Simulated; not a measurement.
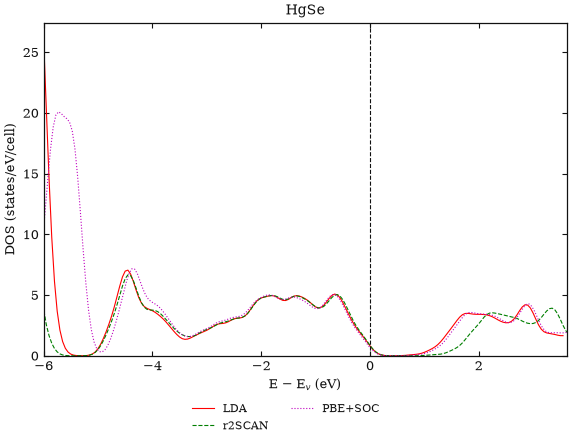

Total densities of states of HgSe, space group P3_221, 6 atoms in the cell, by three methods on the same cell. The curves are built from the levels of the k mesh with Gaussians 0.3 eV wide, which also blur the band edges. Each is counted from its own valence-band top.

What changes from one method to the other?

Answer. LDA gives a gap of 0.77 eV, r2SCAN gives a gap of 1.08 eV and PBE+SOC gives a gap of 0.82 eV.

Settings. LDA: DFT, LDA, plane waves, PAW, no spin polarisation, 12×12×4 k mesh, 420 eV cutoff. r2SCAN: DFT, r2SCAN, plane waves, PAW, no spin polarisation, 12×12×4 k mesh, 500 eV cutoff. PBE+SOC: DFT, PBE with spin-orbit coupling, plane waves, PAW, 12×12×4 k mesh, 420 eV cutoff, Fermi-Dirac smearing of 0.02 eV.

Timing: 3 timed runs behind this (inputs of 6 atoms) took 7.5 to 53 s of wall time each, on 4 threads of Intel Xeon 6975P-C (Granite Rapids). The hosts were shared, so the times are rough. The program was a development build.
